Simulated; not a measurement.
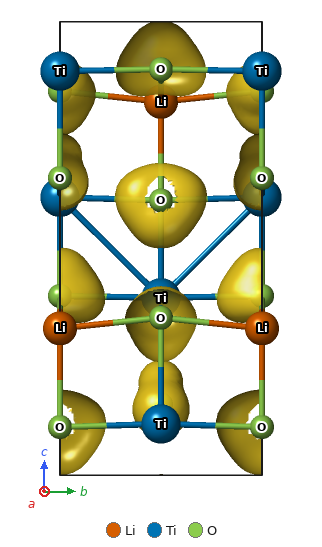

Figure. LiTi2O4. Density of the crystal less the sum of free-atom densities: yellow surfaces at +0.1, none at −0.1 e/Å³, in the conventional cell seen along the a axis (the regions close to the nuclei are left out). Cores are masked to 0.8 Å (Li), 1.0 Å (Ti) and 0.6 Å (O).

Space group Imm2; the calculation finds a residual pressure of about −7 GPa at this fixed cell. It comes out metallic at this level (no spin, no Hubbard term), which in such compounds can be an artefact. The cell comes from a database of computed structures, not from a measurement.

Method: DFT PBEsol, scalar-relativistic, plane waves, PAW.

In a PAW calculation such maps are meaningful between the atoms, not at the nuclei.

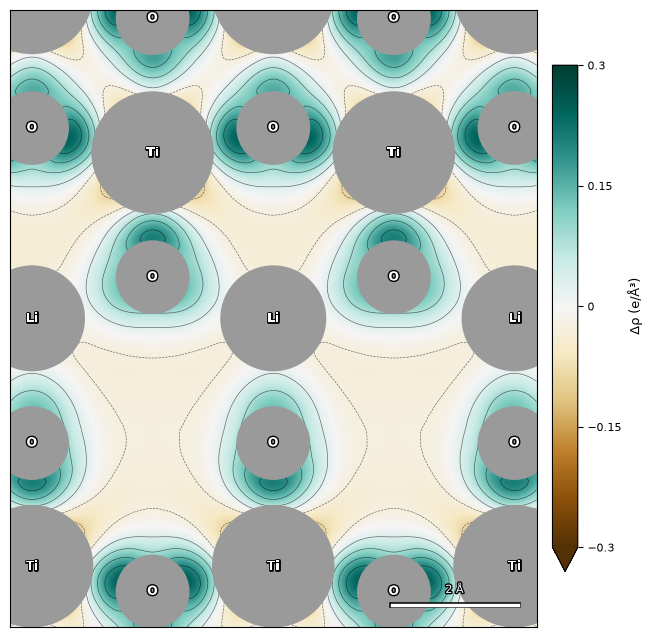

Also shown: a map on the (010) plane of the conventional cell, with grey discs over the atomic cores.

Read the map: where is density gained and where lost?

Answer. O–Ti (1.96 Å): Δρ is +0.11 e/Å³ at the midpoint (inside or at the edge of a masked core, so read it with care). Li–O (1.98 Å): Δρ is +0.05 e/Å³ at the midpoint (close to a masked core, so read it with care). Li–Ti (2.80 Å): Δρ is −0.02 e/Å³ at the midpoint (this contact isn't in the plane drawn). Ti–Ti (2.87 Å): Δρ is about zero at the midpoint (this contact isn't in the plane drawn). Over the whole cell, outside the masked cores, the largest gain lies at the edge of the masked core of O, and the largest loss lies at the edge of the masked core of Ti. In all about 0.24 e an atom is rearranged against the free atoms. Bader charges: Li +0.88, Ti +2.07 and O −1.31 to −1.18 e.

The run took 41 s on 2 threads of Intel(R) Xeon(R) Processor @ 2.70GHz, on a shared host, peak memory 0.49 GiB.
